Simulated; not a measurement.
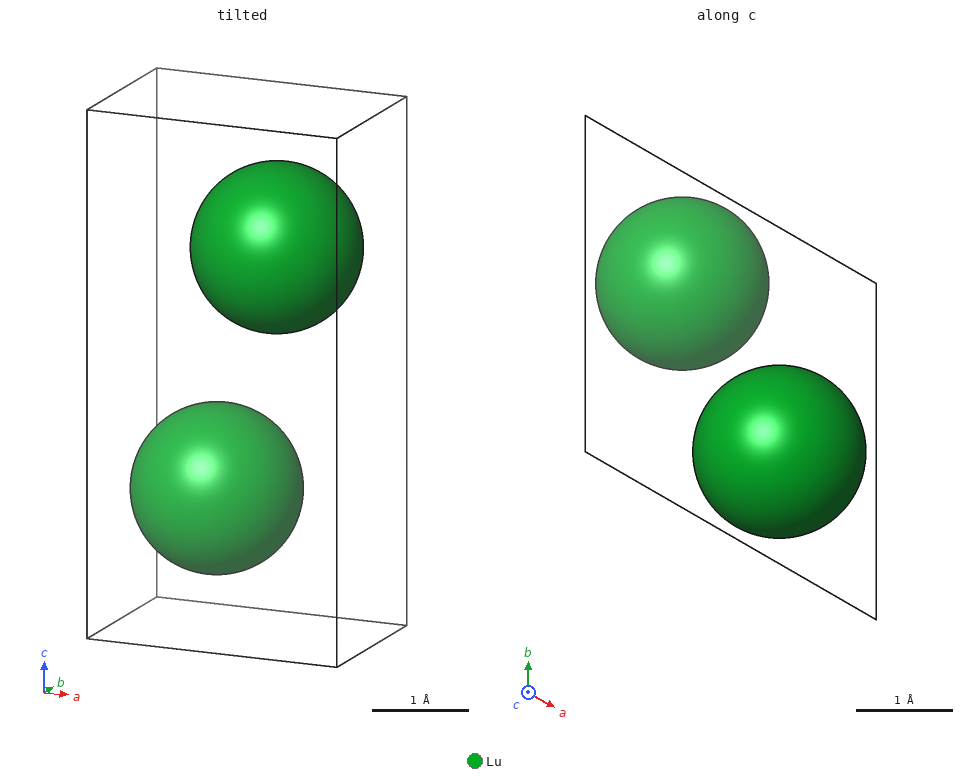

Shown here is a spheres-only view of the crystal, taken slightly off an axis and along the c axis. The conventional unit cell is drawn as a box.

Cell parameters: a = 3.51 Å, b = 3.51 Å, c = 5.57 Å, α = 90.00°, β = 90.00°, γ = 120.00°.

How many atoms does the cell contain?

2 (lutetium), counting shared atoms by their share.

What is the Hermann-Mauguin symbol of the space group?

P6_3/mmc (No. 194), with Lu on 2c.

What structure family is shown?

Hexagonal close-packed (Mg type).

It derives from a structure as deposited in the Crystallography Open Database. Earlier steps of the study, as a rule a relaxation of our own, may have changed the cell and positions, so they can lie some per cent off the listed ones. It went into a calculation with the program.

At this level of theory the run's own cell isn't at rest (stretched, at -6 GPa), so its distances can differ from those at equilibrium, the more so the softer the solid.

The run behind this (2 atoms in its input) took 47 s (wall time) on one thread of Arm Neoverse V2, with a peak memory of 0.51 GiB. The host was shared, and the program was a development build.
